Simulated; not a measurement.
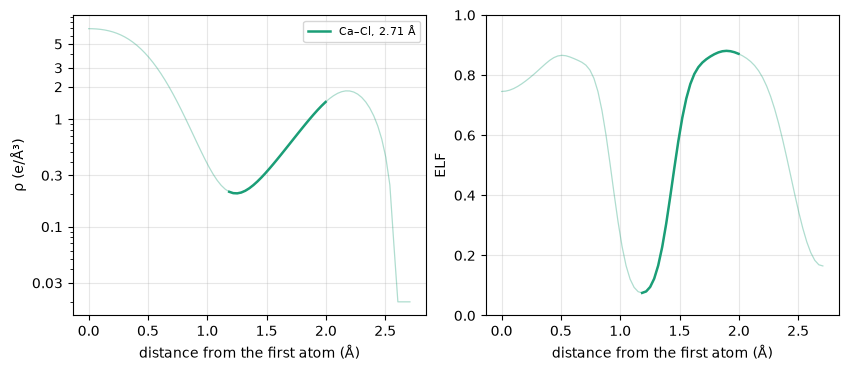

The picture shows: CaCl2. Valence charge density (pseudo) and ELF along straight lines between neighbouring atoms. Thin, pale parts lie inside the atomic spheres.

Space group Pnnm; started from the measured structure prototype, which need not be the ambient phase; changed on purpose from its base cell (uniaxial z strain -4.0%).

All numbers below come from an electronic-structure code, DFT, HSE06, plane waves, PAW.

The density is the valence pseudo-density of a PAW calculation; it isn't the true density close to the nuclei.

Q: What kind of bonding do the profiles show?

A: Ca–Cl (2.71 Å): ρ is about 0.23 e/Å³ halfway; the ELF peaks at about 0.90 in the valence shell of Cl, 0.8 Å from its nucleus, and is about 0.25 at the midpoint (a largely ionic contact).

Time and hardware: the HSE06 single point behind this (6 atoms in its input) took 43 s (wall time) on 4 threads of Arm Neoverse V1, with a peak memory of 1.7 GiB. The host was shared with other jobs. The program was a development build.
